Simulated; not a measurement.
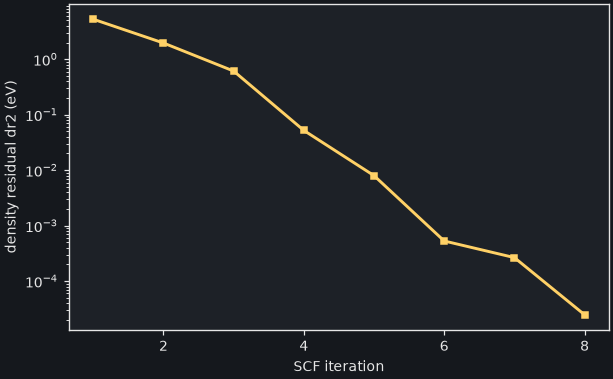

The plot shows the SCF iterations of a calculation: density residual dr2.

TiPbO3 (5 atoms in the cell), run with an electronic-structure code.

```
crystal:
  lattice:
    - [4.1358300857, 0.0, 0.0]
    - [0.0, 4.1358300857, 0.0]
    - [0.0, 0.0, 4.1183778546]
  atoms:
    - { symbol: Ti, position: [0.5, 0.5, 0.5163978128] }
    - { symbol: Pb, position: [0.0, 0.0, 0.9575124278] }
    - { symbol: O, position: [0.5, 0.5, 0.1522907012] }
    - { symbol: O, position: [0.5, 0.0, 0.6274995291] }
    - { symbol: O, position: [0.0, 0.5, 0.6274995291] }
basis:
  ecutwfc: "36.7 Ry"
kpoints:
  mp_grid: { grid: [8, 8, 6] }
hamiltonian:
  xc: pbe
  pseudopotentials: { kind: paw_fr }
scf:
  occupations: { method: gaussian, width: 0.05 }
  convergence: { dr2_threshold: 1.0e-05 }
output:
  forces: true
  eigenvalues: true
  stress: true
magnetization:
  noncollinear: true
  spin_orbit: true
```

Launched with:
```bash
dft run input.yaml --threads 1 --pin off --max-ram 2560MiB --backend cpu --events-out ev --progress --plain --runs-dir out
```

Q: How did this run end?

A: It was still iterating, at step 8, when the time limit ended it. The residual is still falling at the last step (down to 2.5 × 10⁻⁵).

The run behind this (5 atoms in its input) was stopped at its time limit after 51 s of wall time on one thread of AMD EPYC 7R43 (Zen 3), with a peak memory of 0.86 GiB. The host was shared, so the time is rough. The program was a development build.
